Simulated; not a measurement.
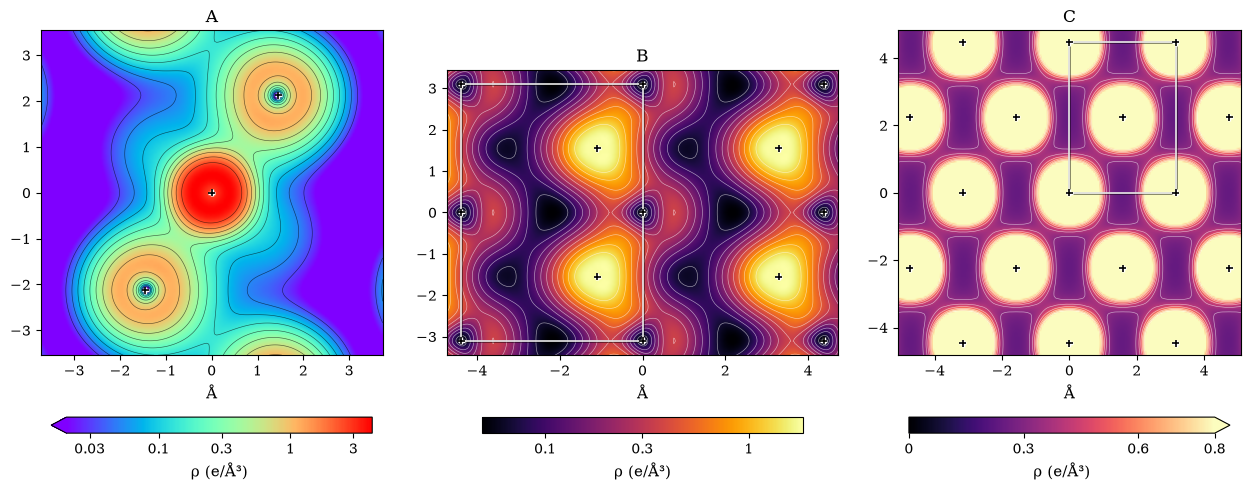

The valence charge density (pseudo) of 3 systems, each on a plane through atoms (crosses mark nuclei in the plane).

Theory: DFT PBE, scalar-relativistic, plane waves, PAW.

System 1: Mo, the (011) plane of the conventional cell. Space group Im-3m; computed without spin polarisation.

```
Mo
1.0
     3.16044    0.00000    0.00000
     0.00000    3.16044    0.00000
     0.00000    0.00000    3.16044
Mo
2
Direct
  0.00000 0.00000 0.00000
  0.50000 0.50000 0.50000
```

System 2: ZrS2, the (110) plane of the conventional cell. Space group P-3m1; a cell that goes back to a database of computed crystals (as listed there, or changed since), not necessarily the ambient phase.

```xyz
3
Lattice="3.6852 0.0000 0.0000 -1.8426 3.1915 0.0000 0.0000 0.0000 6.7579" Properties=species:S:1:pos:R:3 pbc="T T T"
Zr    0.0000    0.0000    0.0000
S     1.8426    1.0638    5.3096
S     0.0000    2.1277    1.4484
```

System 3: SiC, the (110) plane of the conventional cell. Space group F-43m.

```xyz
8
Lattice="4.3797 0.0000 0.0000 0.0000 0.0000 -4.3797 0.0000 4.3797 0.0000" Properties=species:S:1:pos:R:3 pbc="T T T"
Si    2.1899    0.0000   -2.1899
Si    0.0000    2.1899   -2.1899
Si    0.0000    0.0000    0.0000
Si    2.1899    2.1899    0.0000
C     3.2848    1.0949   -3.2848
C     1.0949    3.2848   -3.2848
C     1.0949    1.0949   -1.0949
C     3.2848    3.2848   -1.0949
```

Which map belongs to which system?

Answer. Panel A is system 2, ZrS2: the plane holds Zr and S. Zr–S (2.57 Å): ρ is about 0.43 e/Å³ halfway. Panel B is system 3, SiC: the plane holds Si and C. Si–C (1.90 Å): ρ is about 0.87 e/Å³ halfway. Panel C is system 1, Mo: the plane holds Mo. Mo–Mo (2.74 Å): ρ is about 0.37 e/Å³ halfway.

Cost: 3 timed runs behind this (PBE cell relaxation) took 1.4 to 3.7 s of wall time each, on 4 threads of Arm Neoverse V1 or Intel Xeon 6975P-C (Granite Rapids). Launch command of the longest: `dft run input.yaml --threads 4 --pin off --max-ram 9216MiB --backend cpu --events-out ev --progress --plain --runs-dir out`. The hosts were shared, so the times are rough. The program was a development build.
